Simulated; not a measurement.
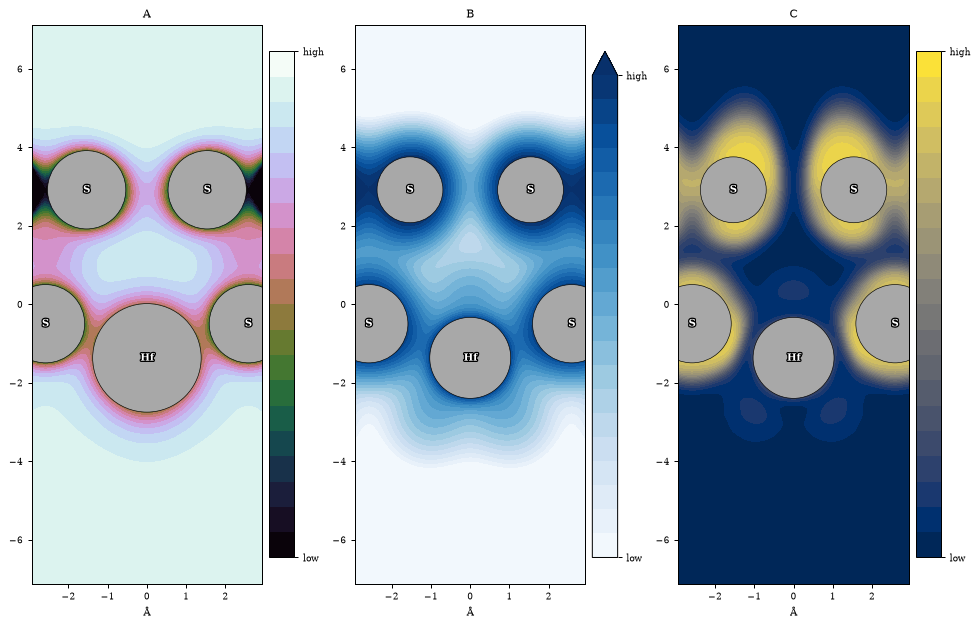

HfS$_{3}$ (slab): 3 fields on the (100) plane of the calculation cell, a cut from vacuum to vacuum, with unlabelled colour scales. Grey discs cover the atomic cores.

Changed on purpose from its base cell (strain along y +0.020, atoms relaxed).

All numbers below come from an electronic-structure code, DFT PBE+D3(BJ), scalar-relativistic, plane waves, PAW.

> Which field does each panel show? The fields are: electron localisation function, electrostatic potential energy of an electron and valence pseudo-density.

Panel A: electrostatic potential energy of an electron (low next to the atoms, rising into the space between them). Panel B: valence pseudo-density. Panel C: electron localisation function. From the grid: Hf–S (2.73 Å): ρ is about 0.32 e/Å³ halfway; the ELF peaks at about 0.90 in the valence shell of S, 0.9 Å from its nucleus, and is about 0.40 at the midpoint.

Time and hardware: the PBE+D3(BJ) relaxation behind this (8 atoms in its input) took 2.8 min (wall time) on 2 threads of Intel Xeon Platinum 8488C (Sapphire Rapids), with a peak memory of 1.5 GiB. The host was shared, and the program was a development build.
